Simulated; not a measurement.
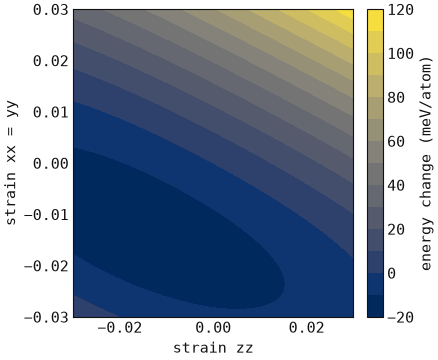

Plotted: map of the energy change over strain zz and strain xx = yy.

How it was computed, with an electronic-structure code: biaxial strain in the xy plane and strain along z of a crystal, fractional coordinates fixed, by plane-wave density functional theory with PAW datasets, free energies less that of the undisturbed cell, pressure positive in compression. Level: PBEsol, no spin polarisation.

> For which of these solids was it computed?
A. W, Fm-3m (No. 225), 16.7 Å³/atom
B. AlN, P6_3mc (No. 186), 10.4 Å³/atom
C. Au, P6_3/mmc (No. 194), 17.8 Å³/atom

C, Au: energy change from −15 meV/atom to 117 meV/atom. The others give: AlN, energy change from 0.00 meV/atom to 61.68 meV/atom; W, energy change from −58 meV/atom to 217 meV/atom.

For AlN, limits of the calculation: reference crystal is not relaxed.

For Au, limits of the calculation: reference crystal is not relaxed.

For W, limits of the calculation: reference crystal is not relaxed.

Cost: 74 of the runs behind this (PBEsol single point) took 2 to 11 s of wall time each (median 5.3 s), on one thread of Arm Neoverse V2. The hosts were shared with other jobs. The program was a development build.
